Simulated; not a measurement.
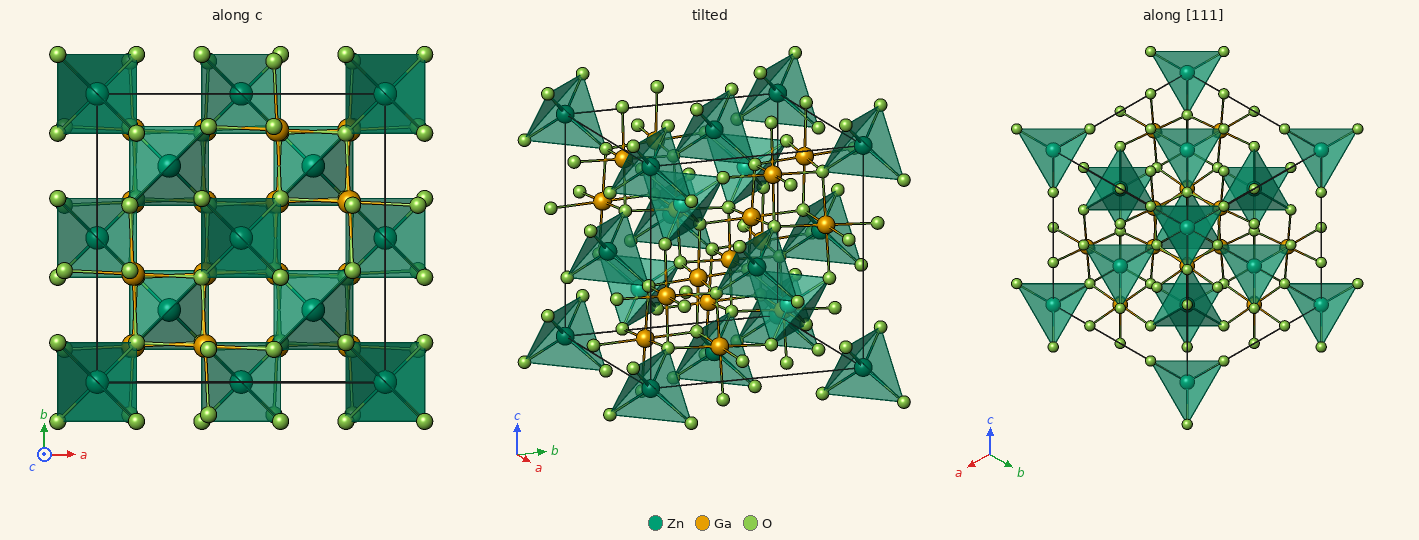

Shown here is a polyhedral view of the crystal, taken along the c axis, slightly off an axis and along [111]. Lines trace the edges of the conventional unit cell. Some neighbours outside the box are added. Cell: a = 8.448 Å, b = 8.448 Å, c = 8.448 Å, α = 90.00°, β = 90.00°, γ = 90.00°.

What is this?

- Formula: ZnGa$_{2}$O$_{4}$.
- Its lattice is face-centred cubic, its space group Fd-3m (No. 227).
- The arrangement is known as spinel.
- With Z = 8, the cell contains 8 Zn, 16 Ga, 32 O.
- The polyhedra are ZnO4 tetrahedra; they share no atoms with one another.
- Zn is linked to four O in a tetrahedral arrangement at about 2.0 Å. Ga bonds to six O in a distorted octahedral arrangement at about 2.0 Å. O is linked to three Ga and one Zn (about 2.0 Å to Ga, 2.0 Å to Zn).
- The bonds build a three-dimensional framework.

The structure comes from a structure listed in the Materials Project. The structure drawn was relaxed with the program, DFT, PBE, plane waves, PAW.

Time and hardware: the PBE relaxation behind this (14 atoms in its input) took 7.5 s of wall time on one NVIDIA H100 GPU, with 2 threads of AMD EPYC 7R13 (Zen 3). The host was shared, and the program was a development build.
